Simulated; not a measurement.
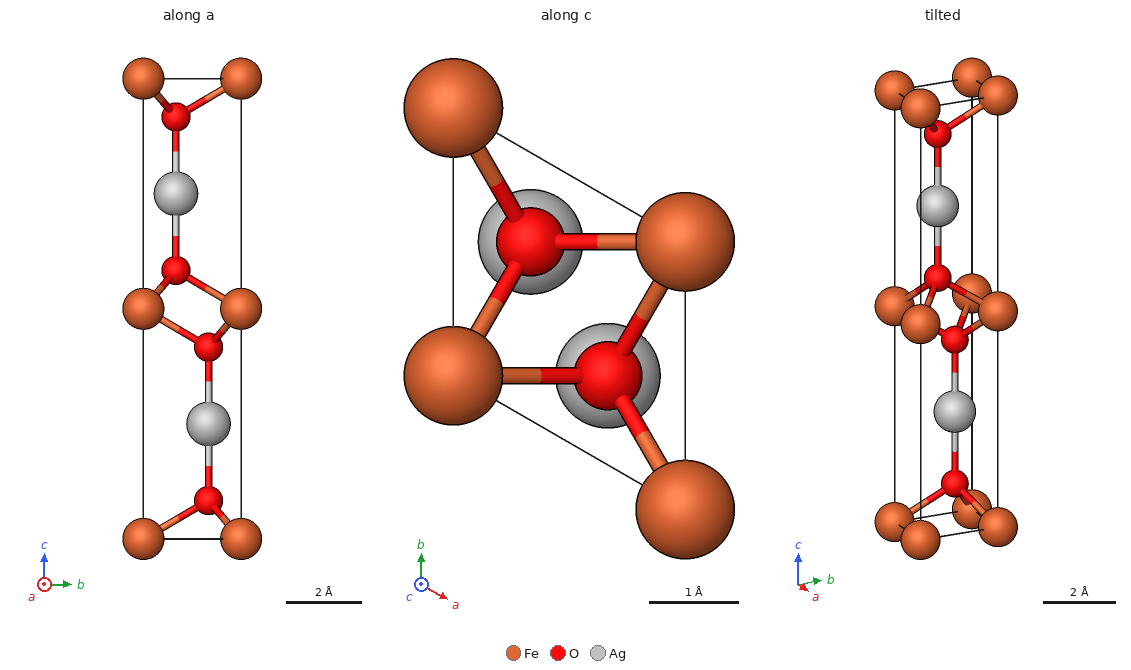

Drawn in the ball-and-stick manner and seen along the a axis, along the c axis and slightly off an axis. The lines enclose the conventional unit cell; boundary atoms appear with their images.

Edges and angles: a = 3.02 Å, b = 3.02 Å, c = 12.32 Å, α = 90.00°, β = 90.00°, γ = 120.00°.

Q: What is the formula unit?

A: FeAgO$_{2}$. The cell holds 2 Fe, 2 Ag, 4 O, counting shared atoms by their share.

Q: What is the Hermann-Mauguin symbol of the space group?

A: P6_3/mmc (No. 194), with Fe on 2a, O on 4f and Ag on 2c.

Q: What is Ag bonded to?

A: Each Ag has two O in a linear arrangement at about 2.1 Å. Some metal-metal contacts may not be counted.

Q: In how many dimensions do the bonds extend?

A: The bonds build a three-dimensional framework.

The picture shows a structure as deposited in the Crystallography Open Database, scaled to 98.1 % of the listed volume; the geometry isn't optimised. It was run through an electronic-structure code as a DFT input.

At this level of theory the cell isn't at rest (compressed, at 7 GPa), so its distances can differ from those at equilibrium, the more so the softer the solid.

The run behind this (8 atoms in its input) needed 5.9 min (wall time) on one thread of Arm Neoverse V2. Launch command: `dft run input.yaml --threads 1 --pin off --max-ram 2560MiB --backend cpu --events-out ev --progress --plain --runs-dir out`. The host was shared, and the program was a development build.
